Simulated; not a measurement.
Consider AlIn2N3.

```
Al In N
1.0
    10.38823    0.00000    0.00000
     0.00000    5.98046    0.00000
     0.00000    0.00000    5.55787
Al In N
4 8 12
Cartesian
  0.0000 3.9386 2.7189
  5.1941 0.9483 2.7189
  0.0000 2.0419 5.4978
  5.1941 5.0321 5.4978
  1.6828 1.0350 2.7097
  6.8769 4.0252 2.7097
  3.5113 4.0252 2.7097
  8.7054 1.0350 2.7097
  3.5113 1.9553 5.4886
  8.7054 4.9455 5.4886
  1.6828 4.9455 5.4886
  6.8769 1.9553 5.4886
  1.5689 1.0896 4.9191
  6.7631 4.0799 4.9191
  3.6252 4.0799 4.9191
  8.8193 1.0896 4.9191
  3.6252 1.9006 2.1401
  8.8193 4.8908 2.1401
  1.5689 4.8908 2.1401
  6.7631 1.9006 2.1401
  0.0000 3.7799 4.6553
  5.1941 0.7897 4.6553
  0.0000 2.2005 1.8763
  5.1941 5.1907 1.8763
```

Space group Cmc2₁; a structure from a database of computed crystals, not necessarily the ambient phase; changed on purpose from its base cell (volume × 1.03, shape and atoms relaxed); computed pressure about −4 GPa in this cell.

Computed with an electronic-structure code, DFT PBE, scalar-relativistic, plane waves, PAW.

Predict the valence pseudo-density and electron localisation function between the atoms.

Answer. Al–N (1.94 Å): ρ at the midpoint is about 0.63 e/Å³; the ELF peaks at about 0.90 in the valence shell of N, 0.7 Å from its nucleus, and is about 0.90 at the midpoint.
In–N (2.21 Å): ρ at the midpoint is about 0.53 e/Å³; the ELF peaks at about 0.85 in the valence shell of N, 0.7 Å from its nucleus, and is about 0.25 at the midpoint (no localised pair shows between them).

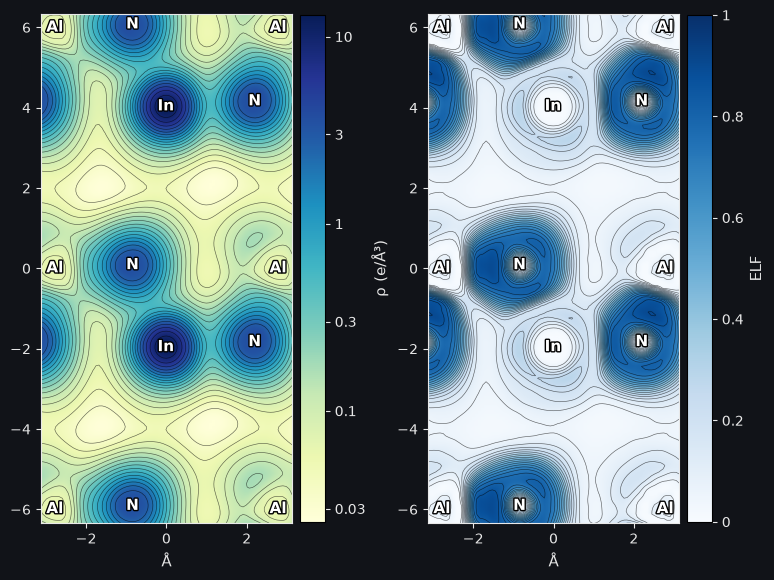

Computed valence pseudo-density and electron localisation function on the (11̄0) plane of the conventional cell, in this order. 

The density is the valence pseudo-density of a PAW calculation; it isn't the true density close to the nuclei.

Time and hardware: the PBE fixed-volume relaxation behind this (12 atoms in its input) took 64 s on 2 threads of Intel Xeon 6975P-C (Granite Rapids), with a peak memory of 0.73 GiB. Command: `dft run input.yaml --threads 2 --pin off --max-ram 5120MiB --backend cpu --events-out ev --progress --plain --runs-dir out`. The host was shared, so the time is rough. The program was a development build.
